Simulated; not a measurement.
# Geometry relaxation of Cu (part 1 of 2)

System: Cu (defect cell, 26 atoms in the cell).
Method: DFT PBE, scalar-relativistic, plane waves, PAW, no spin polarisation.

The structure derives from a Materials Project entry. It belongs to a series of runs on one base structure; here: Cu vacancy (site a), charge +0, atoms relaxed at the host's cell.

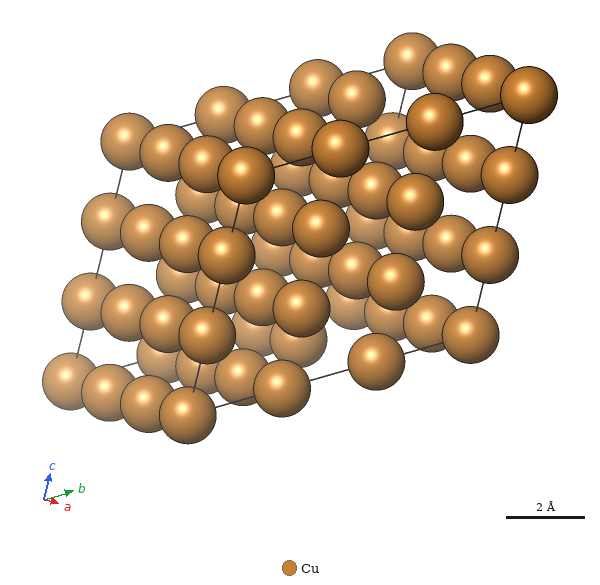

The structure as given in the input (spheres-only view of the cell of the calculation, seen slightly off an axis). An atom can appear more than once, as a periodic image.

## Summary

- outcome: converged
- electrons treated: 494
- free energy: −172253.2861 eV
- Fermi energy: 15.633 eV
- gap on the k-point mesh: none (metallic)
- final volume: 322.81 Å³
- largest force (length of the vector) at the end: 0.002 eV/Å
- hardware: 4 threads of Arm Neoverse V2, 24 GiB of memory available, shared host
- wall time: 61 s (CPU time 4 min)
- peak memory: 2.1 GiB

## The input
```yaml
crystal:
  lattice:
    - [0.0, 5.4447042149, -5.4447042149]
    - [-5.4447042149, 0.0, -5.4447042149]
    - [-5.4447042149, 5.4447042149, 0.0]
  atoms:
    - { symbol: Cu, position: [0.3333333333, 0.6666666667, 0.0] }
    - { symbol: Cu, position: [0.6666666667, 0.3333333333, 0.0] }
    - { symbol: Cu, position: [0.0, 0.6666666667, 0.0] }
    - { symbol: Cu, position: [0.3333333333, 0.3333333333, 0.0] }
    - { symbol: Cu, position: [0.6666666667, 0.0, 0.0] }
    - { symbol: Cu, position: [0.0, 0.3333333333, 0.0] }
    - { symbol: Cu, position: [0.3333333333, 0.0, 0.0] }
    - { symbol: Cu, position: [0.0, 0.0, 0.0] }
    - { symbol: Cu, position: [0.6666666667, 0.6666666667, 0.3333333333] }
    - { symbol: Cu, position: [0.3333333333, 0.6666666667, 0.3333333333] }
    - { symbol: Cu, position: [0.6666666667, 0.3333333333, 0.3333333333] }
    - { symbol: Cu, position: [0.0, 0.6666666667, 0.3333333333] }
    - { symbol: Cu, position: [0.3333333333, 0.3333333333, 0.3333333333] }
    - { symbol: Cu, position: [0.6666666667, 0.0, 0.3333333333] }
    - { symbol: Cu, position: [0.0, 0.3333333333, 0.3333333333] }
    - { symbol: Cu, position: [0.3333333333, 0.0, 0.3333333333] }
    - { symbol: Cu, position: [0.0, 0.0, 0.3333333333] }
    - { symbol: Cu, position: [0.6666666667, 0.6666666667, 0.6666666667] }
    - { symbol: Cu, position: [0.3333333333, 0.6666666667, 0.6666666667] }
    - { symbol: Cu, position: [0.6666666667, 0.3333333333, 0.6666666667] }
    - { symbol: Cu, position: [0.0, 0.6666666667, 0.6666666667] }
    - { symbol: Cu, position: [0.3333333333, 0.3333333333, 0.6666666667] }
    - { symbol: Cu, position: [0.6666666667, 0.0, 0.6666666667] }
    - { symbol: Cu, position: [0.0, 0.3333333333, 0.6666666667] }
    - { symbol: Cu, position: [0.3333333333, 0.0, 0.6666666667] }
    - { symbol: Cu, position: [0.0, 0.0, 0.6666666667] }
basis:
  ecutwfc: 420
  xc_grid: 2
kpoints:
  mp_grid: { grid: [4, 4, 4], shift: [0.0, 0.0, 0.0] }
hamiltonian:
  xc: pbe
scf:
  occupations: { method: gaussian, width: 0.1 }
output:
  forces: true
  stress: false
  eigenvalues: true
  write_density: true
  write_potential: true
  elf: true
  volumetric_format: npy
relax:
  adjacent_minimum: "off"
  f_tol: 0.025
  max_steps: 45
```

Launch command:
```bash
dft run input.yaml --threads 4 --pin off --max-ram 10240MiB --backend cpu --events-out ev --progress --plain --runs-dir out
```

## Log
```
Engine: dft, aarch64-unknown-linux-gnu
Pseudopotentials: kind: paw
Pseudopotential: Cu, paw, valence charge 19, recommended cutoff 420 eV (normal), Cu.paw
Functional definition: PBE
  parameter kappa = 0.804
  parameter beta = 0.06672455060314922
  exchange = pbe_x(kappa = kappa, mu = beta*pi^2/3)
  correlation = pbe_c(beta = beta)
Crystal: 26 atoms, lattice volume = 322.814 Å³
Basis set: ecut = 420 eV, 6303 PW (Γ), exchange–correlation on 108×108×108 points (8 copies of the dense FFT grid, shifted against one another)
Bands: 297, of which v1, the nominal top of the filled ones, is band 247 counted from 1 (246 counted from 0)
Symmetry: 48 space group operations
Space group: Fm-3m (ITA 225), of the structure as read, at distance tolerance 6.9e-5 Å
k-points: 8 of 64
Non-local potential: Cu, projectors of the file, l = 0: 3, l = 1: 2, l = 2: 3, l = 3: 1
PAW form: soft (Blöchl's): semilocal exchange-correlation on the pseudo side does not see the compensation charge
PAW one-centre angular grid: Cu, 590 points (default); XC on 64 Gauss nodes
Initial density: superposition of atomic densities (neutral atoms: chi_scale 0, normalization atom), corrected by the library's trained network
Initial wavefunctions: pseudopotential atomic-orbital guess
Functional: x = pbe(κ = 0.804, μ = 0.2195149727645171), c = pbe(β = 0.06672455060314922)
SCF iter   1: F=—  HF=-172253.252394 eV  |F-HF|=—  |Δ(HF+E_count)|=         —  Δρ=1.35e-3  dr2=7.12e-3  ethr=1.77e-3  ⟨swp⟩=5.0  Hψ=7332  notcnv=0  defer=170
preconditioner: auto → LDOS  [metal: Δε(μ)=0.016 eV  Ē_g=9.843 eV  σ=0.100 eV  W_gap=0.09  n_scr=136 (ndim 8)  ℏωp=35.0 eV  f_vac=0.018  D(μ)=16.33/eV (n_scr^D=168)  β→1.0]
SCF iter   2: F=—  HF=-172253.255787 eV  |F-HF|=—  |Δ(HF+E_count)|=   3.39e-3  Δρ=2.33e-3  dr2=1.01e-2  ethr=1.44e-6  ⟨swp⟩=2.5  Hψ=4927  notcnv=0  defer=242
SCF iter   3: F=—  HF=-172253.254243 eV  |F-HF|=—  |Δ(HF+E_count)|=   1.54e-3  Δρ=1.33e-3  dr2=3.06e-3  ethr=1.44e-6  ⟨swp⟩=2.0  Hψ=3920  notcnv=0  defer=242
SCF iter   4: F=—  HF=-172253.253592 eV  |F-HF|=—  |Δ(HF+E_count)|=   6.52e-4  Δρ=3.84e-4  dr2=3.62e-4  ethr=6.20e-7  ⟨swp⟩=2.0  Hψ=3112  notcnv=0  defer=242
SCF iter   5: F=—  HF=-172253.253527 eV  |F-HF|=—  |Δ(HF+E_count)|=   6.48e-5  Δρ=1.78e-4  dr2=8.69e-5  ethr=7.34e-8  ⟨swp⟩=2.1  Hψ=3280  notcnv=0  defer=242
SCF iter   6: F=-172253.253507 eV  HF=-172253.253513 eV  |F-HF|=5.51e-6  |Δ(HF+E_count)|=   1.44e-5  Δρ=4.41e-5  dr2=6.46e-6  ethr=3.16e-9  ⟨swp⟩=14.8  Hψ=22763  notcnv=0
SCF 1 converged in 6 iterations: F = -172253.253507 eV  dr2 = 6.46e-6
  greatest PAW one-centre occupation: 1.000 electrons in one spin orbital (limit 2), on the Cu atom at site 22 (counted from 0), in its partial waves of l = 0
relax step   1: F+E_penalty+E_count = -172253.25350709 eV  Δ(F+E_penalty+E_count) = +0.000e0 eV  max|allowed force component| = 1.418e-1 eV/Å  Δτ_max = 0.0000 Å  (6 SCF iters, dr2 threshold 1.56e-5 eV, accepted)
Initial density: handed on by an earlier stage of this run
Initial wavefunctions: those handed on with the density
iter 1 solved again at ethr=4.16e-7 eV; its pass at ethr=3.10e-3 eV (dr2=2.05e-3 eV) is discarded
SCF iter   1: F=—  HF=-172253.273196 eV  |F-HF|=—  |Δ(HF+E_count)|=         —  Δρ=1.28e-3  dr2=2.07e-3  ethr=4.16e-7  ⟨swp⟩=2.5  Hψ=6859  notcnv=0  defer=323
preconditioner: auto → LDOS  [metal: Δε(μ)=0.016 eV  Ē_g=9.845 eV  σ=0.100 eV  W_gap=0.09  n_scr=136 (ndim 8)  ℏωp=35.0 eV  f_vac=0.017  D(μ)=16.22/eV (n_scr^D=168)  β→1.0]
SCF iter   2: F=—  HF=-172253.272382 eV  |F-HF|=—  |Δ(HF+E_count)|=   8.14e-4  Δρ=3.39e-4  dr2=4.84e-4  ethr=4.16e-7  ⟨swp⟩=2.0  Hψ=3890  notcnv=0  defer=323
SCF iter   3: F=—  HF=-172253.272073 eV  |F-HF|=—  |Δ(HF+E_count)|=   3.10e-4  Δρ=1.78e-4  dr2=6.55e-5  ethr=9.79e-8  ⟨swp⟩=2.0  Hψ=3204  notcnv=0  defer=323
SCF iter   4: F=—  HF=-172253.272067 eV  |F-HF|=—  |Δ(HF+E_count)|=   5.77e-6  Δρ=1.60e-4  dr2=5.30e-5  ethr=1.33e-8  ⟨swp⟩=2.0  Hψ=3985  notcnv=0  defer=323
SCF iter   5: F=—  HF=-172253.272061 eV  |F-HF|=—  |Δ(HF+E_count)|=   5.56e-6  Δρ=9.73e-5  dr2=2.20e-5  ethr=1.07e-8  ⟨swp⟩=1.9  Hψ=2198  notcnv=0  defer=323
SCF iter   6: F=—  HF=-172253.272059 eV  |F-HF|=—  |Δ(HF+E_count)|=   2.47e-6  Δρ=4.25e-5  dr2=4.19e-6  ethr=4.45e-9  ⟨swp⟩=2.0  Hψ=2929  notcnv=0  defer=323
SCF iter   7: F=-172253.272058 eV  HF=-172253.272058 eV  |F-HF|=2.93e-7  |Δ(HF+E_count)|=   8.34e-7  Δρ=9.47e-6  dr2=3.24e-7  ethr=2.54e-10  ⟨swp⟩=14.0  Hψ=21634  notcnv=0
SCF 2 converged in 7 iterations: F = -172253.272058 eV  dr2 = 3.24e-7
relax step   2: F+E_penalty+E_count = -172253.27205764 eV  Δ(F+E_penalty+E_count) = -1.855e-2 eV  max|allowed force component| = 9.338e-2 eV/Å  Δτ_max = 0.0085 Å  (7 SCF iters, dr2 threshold 1.26e-6 eV, accepted)
SCF iter   1: F=—  HF=-172253.289546 eV  |F-HF|=—  |Δ(HF+E_count)|=         —  Δρ=2.46e-3  dr2=7.19e-3  ethr=1.52e-5  ⟨swp⟩=3.5  Hψ=4134  notcnv=0  defer=323
preconditioner: auto → LDOS  [metal: Δε(μ)=0.023 eV  Ē_g=9.844 eV  σ=0.100 eV  W_gap=0.13  n_scr=136 (ndim 8)  ℏωp=35.0 eV  f_vac=0.016  D(μ)=15.91/eV (n_scr^D=136)  β→1.0]
SCF iter   2: F=—  HF=-172253.286528 eV  |F-HF|=—  |Δ(HF+E_count)|=   3.02e-3  Δρ=7.80e-4  dr2=1.99e-3  ethr=1.46e-6  ⟨swp⟩=2.0  Hψ=4169  notcnv=0  defer=323
SCF iter   3: F=—  HF=-172253.286305 eV  |F-HF|=—  |Δ(HF+E_count)|=   2.23e-4  Δρ=6.87e-4  dr2=8.20e-4  ethr=4.03e-7  ⟨swp⟩=2.0  Hψ=3203  notcnv=0  defer=323
SCF iter   4: F=—  HF=-172253.286173 eV  |F-HF|=—  |Δ(HF+E_count)|=   1.32e-4  Δρ=2.94e-4  dr2=1.83e-4  ethr=1.66e-7  ⟨swp⟩=2.0  Hψ=3957  notcnv=0  defer=323
SCF iter   5: F=—  HF=-172253.286072 eV  |F-HF|=—  |Δ(HF+E_count)|=   1.01e-4  Δρ=1.66e-4  dr2=6.06e-5  ethr=3.70e-8  ⟨swp⟩=2.0  Hψ=2953  notcnv=0  defer=323
SCF iter   6: F=—  HF=-172253.286093 eV  |F-HF|=—  |Δ(HF+E_count)|=   2.17e-5  Δρ=6.49e-5  dr2=1.19e-5  ethr=1.23e-8  ⟨swp⟩=2.0  Hψ=3104  notcnv=0  defer=323
SCF iter   7: F=—  HF=-172253.286091 eV  |F-HF|=—  |Δ(HF+E_count)|=   1.76e-6  Δρ=2.04e-5  dr2=1.40e-6  ethr=2.40e-9  ⟨swp⟩=2.0  Hψ=3140  notcnv=0  defer=323
SCF iter   8: F=—  HF=-172253.286091 eV  |F-HF|=—  |Δ(HF+E_count)|=   9.79e-8  Δρ=7.38e-6  dr2=1.55e-7  ethr=2.83e-10  ⟨swp⟩=2.1  Hψ=3251  notcnv=0  defer=323
SCF iter   9: F=-172253.286091 eV  HF=-172253.286091 eV  |F-HF|=1.60e-9  |Δ(HF+E_count)|=   3.61e-9  Δρ=1.90e-6  dr2=8.42e-9  ethr=2.02e-11  ⟨swp⟩=13.0  Hψ=17150  notcnv=0
SCF 3 converged in 9 iterations: F = -172253.286091 eV  dr2 = 8.42e-9
  greatest PAW one-centre occupation: 1.000 electrons in one spin orbital (limit 2), on the Cu atom at site 4 (counted from 0), in its partial waves of l = 0
relax step   3: F+E_penalty+E_count = -172253.28609139 eV  Δ(F+E_penalty+E_count) = -1.403e-2 eV  max|allowed force component| = 1.771e-3 eV/Å  Δτ_max = 0.0166 Å  (9 SCF iters, accepted)
```

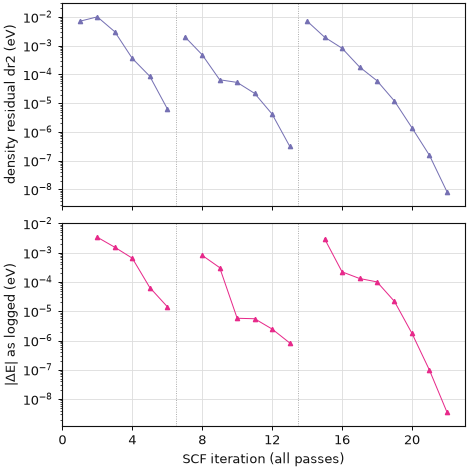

Convergence of the self-consistent field: density residual dr2 and size of the energy change against the SCF iteration. The dotted lines part the SCF passes of the relaxation: geometry steps, rejected trials and re-solves on a re-selected basis. The passes take 6, 7 and 9 iterations.

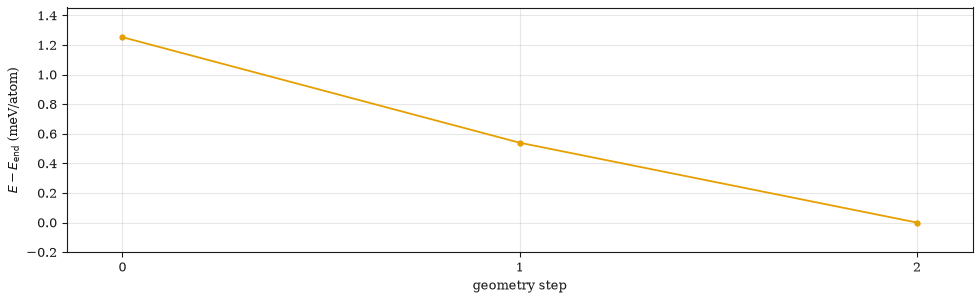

Progress of the relaxation, step by step (the first geometry is step 0 here and step 1 in the log).

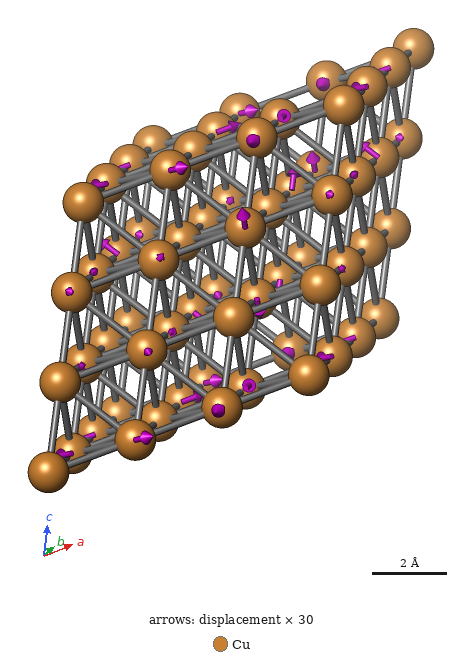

The starting structure with the displacements as pink arrows, magnified 30 times (ball-and-stick view of the cell of the calculation, seen slightly off an axis). The largest moves, 0.025 Å, are those of 12 atoms (Cu1, Cu2, Cu3, Cu5 and others). The lattice vectors keep their values. Among the contacts that change: Cu10–Cu21 2.567 → 2.617 Å, Cu10–Cu11 2.567 → 2.542 Å, Cu10–Cu12 2.567 → 2.579 Å, Cu10–Cu13 2.567 → 2.561 Å. After 2 geometry steps the energy has fallen by 1.3 meV per atom. The largest force component goes from 0.14 to 0.0018 eV/Å. (Atoms are counted from 1 in the order of the input.)

```
SCF converged after 9 iterations
Free energy (F): -172253.286091 eV
Harris-Foulkes:  -172253.286091 eV  (|F-HF|=1.60e-9)
Internal energy: -172253.206526 eV  (E = F + TS)
E sigma→0 (E₀):  -172253.246309 eV
Entropy (-TS):   -0.079566 eV (-3.060 meV/atom)
Fermi energy:    15.633394 eV
--- Per-component energies (eV) ---
  E_band       = -9824.226792
  E_kinetic    = 7789.727180
  E_local      = -109551.325412  (includes V_loc(G=0)·N_el)
  E_nonlocal   = 10141.930302
  E_hartree    = 48276.425454
  E_xc         = -2321.950553
  E_vxc        = -2995.911159  (∫ρ·V_xc dr)
  E_paw        = -43242.054047  (= ΣΔE_a)
  E_vpaw       = -11761.504365  (= ΣTr[D̂ρ^β])
  E_aug_tail   = 0.006395  (compensation charges beyond the density's cutoff)
  E_ewald      = -83345.965845
  E_smearing   = -0.079566  (= −TS)
  E_closure    = 0.000000  (closes the sum)
  Σ components = -172253.286091   (vs F -172253.286091, Δ=0.00e0)
--- Forces (eV/Å), atoms counted from 1 ---
  atom   1  Cu    -0.00000000     0.00149459    -0.00149459
  atom   2  Cu    -0.00149459    -0.00000000    -0.00149459
  atom   3  Cu     0.00000000    -0.00149459     0.00149459
  atom   4  Cu     0.00136939    -0.00136939    -0.00136939
  atom   5  Cu     0.00149459     0.00000000     0.00149459
  atom   6  Cu    -0.00149459    -0.00149459     0.00000000
  atom   7  Cu     0.00149459     0.00149459    -0.00000000
  atom   8  Cu    -0.00136939     0.00136939     0.00136939
  atom   9  Cu     0.00149459    -0.00149459     0.00000000
  atom  10  Cu     0.00149459     0.00000000    -0.00149459
  atom  11  Cu     0.00000000    -0.00149459    -0.00149459
  atom  12  Cu    -0.00136939    -0.00136939    -0.00136939
  atom  13  Cu    -0.00000000     0.00000000     0.00177141
  atom  14  Cu     0.00136939     0.00136939    -0.00136939
  atom  15  Cu     0.00000000     0.00177141    -0.00000000
  atom  16  Cu    -0.00177141     0.00000000     0.00000000
  atom  17  Cu     0.00136939    -0.00136939     0.00136939
  atom  18  Cu    -0.00149459     0.00149459     0.00000000
  atom  19  Cu     0.00136939     0.00136939     0.00136939
  atom  20  Cu    -0.00136939    -0.00136939     0.00136939
  atom  21  Cu    -0.00149459    -0.00000000     0.00149459
  atom  22  Cu    -0.00136939     0.00136939    -0.00136939
  atom  23  Cu    -0.00000000     0.00149459     0.00149459
  atom  24  Cu     0.00177141    -0.00000000    -0.00000000
  atom  25  Cu    -0.00000000    -0.00177141    -0.00000000
  atom  26  Cu     0.00000000    -0.00000000    -0.00177141
  max |Σ_I F_I| component: 1.32e-17 eV/Å
--- Band table (eV; the first three rows and the last of 8) ---
  k-point 0: bands = ["-96.8377", "-96.8326", "-96.8318", "-96.8318", "-96.8318", "-96.8298", "-96.8284", "-96.8284", "-96.8284", "-96.8284", ... 87 levels left out ..., "-54.0602", "-54.0572", "-54.0572", "-54.0572", "-54.0435", "-54.0435", "-54.0435", "6.6037", "9.7919", "9.8707", "9.8707", "9.8707", "9.9060", "9.9060", "9.9060", "10.1898", "10.5862", "10.5862", "10.5862", "10.6569", "10.6569", "11.1497", "11.7217", "11.7217", "11.7217", "11.7392", "11.7392", "11.7539", "11.7622",
      "11.7622", "11.7622", "11.7981", "11.7981", "11.7981", "11.7998", "11.7998", "11.9107", "11.9107", "11.9107", "11.9215", "11.9416", "11.9416", "11.9416", "12.0542", "12.0542", "12.0542", "12.0696", "12.1036", "12.1036", "12.1036", "12.2553", "12.2553", "12.6263", "12.6263", "12.6263", "12.6280", "12.6958", "12.6958", "12.7026", "12.7026", "12.7026", "12.7056", "12.7056", "12.7056", "12.7773", "12.7773", "12.7773", "12.8122", "12.8249",
      "12.8249", "12.8249", "12.8418", "12.8418", "12.8487", "12.8487", "12.8487", "12.8695", "12.8695", "12.8695", "12.8796", "12.8859", "12.8859", "12.8859", "13.0032", "13.0032", "13.0032", "13.1241", "13.1241", "13.4284", "13.4284", "13.4284", "13.4997", "13.5011", "13.5011", "13.5011", "13.5207", "13.5207", "13.5207", "13.5921", "13.5921", "13.5921", "13.6031", "13.6031", "13.6503", "13.6503", "13.7943", "13.7943", "13.8118", "13.8118",
      "13.8118", "13.8147", "13.8147", "13.8147", "13.8454", "13.8454", "13.8454", "13.8457", "13.8457", "13.8457", "13.8479", "13.8479", "13.8479", "13.8563", "13.8563", "13.9017", "13.9017", "13.9017", "13.9147", "13.9147", "13.9147", "13.9243", "13.9243", "13.9243", "13.9581", "13.9581", "13.9669", "13.9669", "13.9799", "13.9799", "13.9799", "13.9853", "13.9853", "13.9853", "13.9971", "13.9971", "13.9971", "14.0354", "14.0354", "14.0354",
      "14.0356", "14.0515", "14.0545", "18.8538", "18.8538", "18.8538", "18.9377", "18.9377", "19.0028", "19.0028", "19.0028", "19.2776", "19.2776", "19.2776", "19.4268", "21.5942", "21.6063", "21.6063", "21.6063", "21.6080", "21.6080", "21.6080", "21.6614", "21.6614", "22.2422", "22.2422", "22.2422", "24.1068", "24.1068", "24.1068", "24.1518", "24.1518", "24.1535", "24.1535", "24.1535", "24.2220", "24.2220", "24.2220", "24.2386", "24.2453",
      "24.3349", "24.3349", "24.3349", "24.5645", "24.5645", "24.5645", "25.4617", "29.3690", "29.3690", "29.3690", "29.4105"]
```
